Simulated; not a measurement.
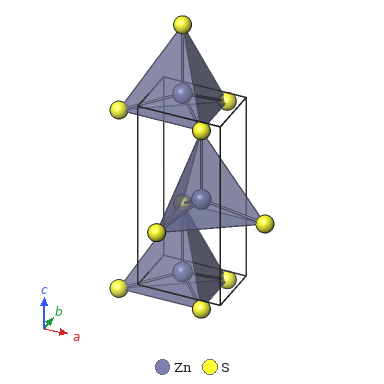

System: ZnS, space group P6_3mc (No. 186). The picture shows the cell.

Structure:
```xyz
4
Lattice="3.8110 0.0000 0.0000 -1.9055 3.3004 0.0000 0.0000 0.0000 6.2340" Properties=species:S:1:pos:R:3 pbc="T T T"
Zn    0.0000    2.2003    0.0000
Zn    1.9055    1.1001    3.1170
S     0.0000    2.2003    2.4001
S     1.9055    1.1001    5.5171
```

Calculation: all atoms of one element of a crystal moved along a line, all else fixed, by plane-wave density functional theory with PAW datasets, free energies less that of the undisturbed cell; scalar-relativistic. Level: r2SCAN, no spin polarisation.

- wave cutoff: 500 eV
- k mesh: 6×6×4
- occupations: Gaussian
- smearing width: 0.05 eV
- k shift: (0, 0, 0) (mesh steps)
- start: as given
- moved element: Zn
- direction: (1, 0, 0) (Cartesian unit vector)

The points at displacement −0.375, −0.125, 0.25 and 0.5 follow from computed ones by symmetry.

What does the calculation give for the energy change and force along the direction (sum over moved atoms) against displacement? The displacement takes the values −0.5000, −0.3750, −0.2500, −0.1250, 0.0000, 0.0625, 0.1250, 0.1875, 0.2500, 0.3125, 0.3750, 0.4375, 0.5000 Å.

The energy rises on both sides of the starting structure, which is therefore a minimum along this path. The energy change is 2.04 eV/cell at displacement −0.5000 Å and 2.04 eV/cell at 0.5000 Å; the lowest computed point is at displacement 0.0000 Å (0.00 eV/cell), in a single well. The force along the direction (sum over moved atoms) falls from 9.5 eV/Å at displacement −0.5000 Å to −9.5 eV/Å at 0.5000 Å, and changes sign near 0.00 Å. The harmonic force constant k (E = k x²/2 near the start) is 13.6 eV/Å².

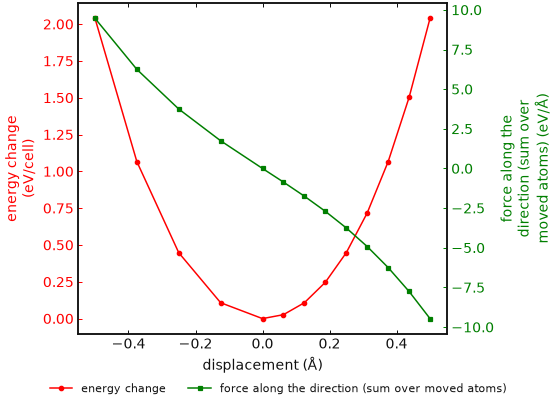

Note: reference crystal is not relaxed.

Cost: 9 of the runs behind this (r2SCAN single point; inputs of 4 atoms) took 9.6 to 17 s of wall time each (median 17 s), on one thread of Arm Neoverse V2. Launch command: `dft run input.yaml --threads 1 --pin off --max-ram 2560MiB --backend cpu --events-out ev --progress --plain --runs-dir out`. The hosts were shared, so the times are rough. The program was a development build.
